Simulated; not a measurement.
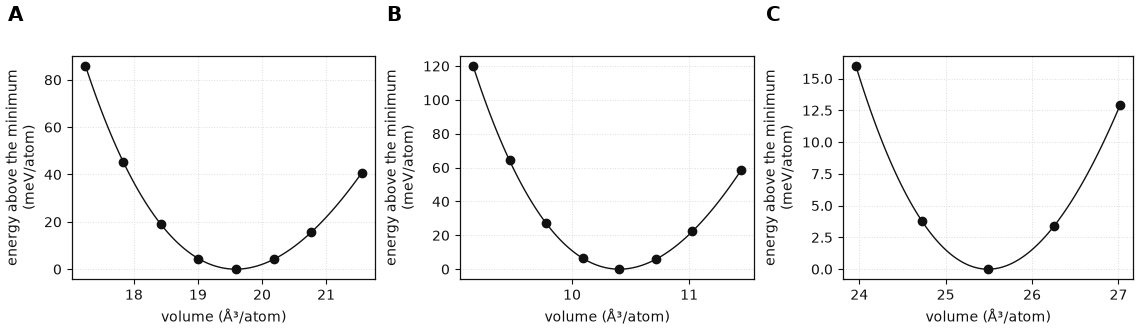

Each panel shows the energy above the minimum against volume for one of these solids: AlN, P6_3mc (No. 186); CaZn₂Sb₂, P-3m1 (No. 164); ZnS, P6_3mc (No. 186).

Method: third-order Birch-Murnaghan fit to density functional energies at scaled volumes of the given relaxed cell, shape and atoms relaxed at each volume (as far as symmetry leaves them free); energies count from the fitted minimum; plane waves with PAW datasets, Γ-centred k mesh. Level: r2SCAN, no spin polarisation.

**Match the panels to the solids.**

A is ZnS (energy above the minimum from 0.0 meV/atom to 85.9 meV/atom, V0 19.59 Å³/atom, B0 78.2 GPa); B is AlN (energy above the minimum from 0.0 meV/atom to 120.1 meV/atom, V0 10.4 Å³/atom, B0 210 GPa); C is CaZn₂Sb₂ (energy above the minimum from 0.0 meV/atom to 16.0 meV/atom, V0 25.49 Å³/atom, B0 50.1 GPa).

For CaZn₂Sb₂, limits of the calculation: a crossing between the sampled k points may be missed; the gap is small or closes, and spin-orbit coupling could change it.

Timing: 20 of the runs behind this (inputs of 4 to 5 atoms) needed 10 s to 2.5 min of wall time each (median 29 s), on 1 to 2 threads of various AMD EPYC, Arm Neoverse and Intel Xeon processors. The hosts were shared with other jobs. The program was a development build.
